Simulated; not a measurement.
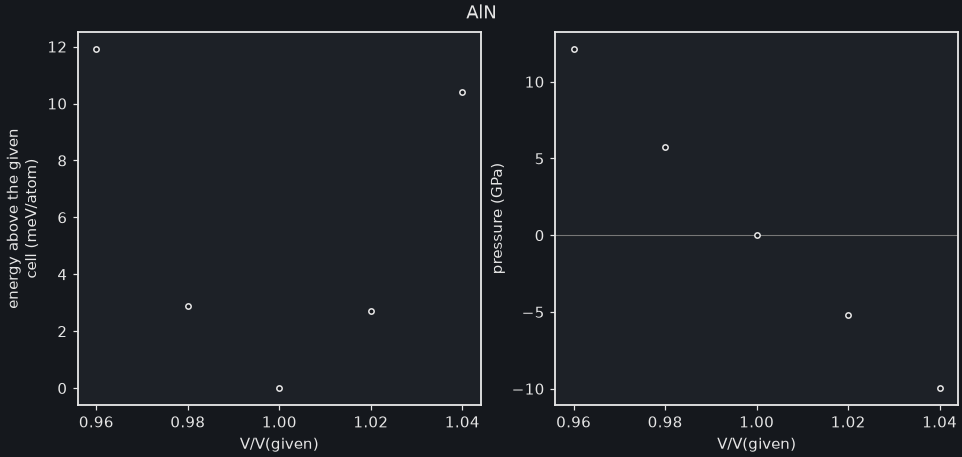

Calculation: plane-wave density functional theory, PAW datasets, Gaussian smearing 0.05 eV: equation of state, the given zero-pressure cell scaled in volume with shape and atoms relaxed (as far as symmetry leaves them free). Level: PBEsol with D3(BJ), no spin polarisation. The state reached is without moments.

- exact exchange fraction: 0
- fraction rule: fixed
- exchange screening: 0 1/Å
- wave cutoff: 420 eV
- k mesh: 10×10×10

Cell as given: a = 2.840 Å, b = 2.840 Å, c = 2.840 Å, α = 60.00°, β = 60.00°, γ = 60.00°; 2 atoms.

Caption: Energy above the given cell and pressure against V/V(given) for AlN, space group Fm-3m (No. 225).

V(given) is 8.10 Å³/atom.

The energy above the given cell is 11.92 meV/atom at V/V(given) 0.96 and 10.41 meV/atom at 1.04; the lowest computed point is at V/V(given) 1.00 (0.00 meV/atom), and no other minimum shows among the points. The pressure falls from 12.14 GPa at V/V(given) 0.96 to −9.96 GPa at 1.04, and changes sign near 1.00. The bulk modulus is 275 GPa. The bulk modulus pressure slope is 4.07. The gap on the k mesh is 4.75 eV.

Cost: 5 of the runs behind this (inputs of 2 atoms) took 0.27 s of wall time each, on 4 threads of Arm Neoverse V2. Launch command: `dft run input.yaml --threads 4 --pin off --max-ram 8192MiB --backend cpu --events-out ev --progress --plain --runs-dir out`. The hosts were shared, so the times are rough. The program was a development build.
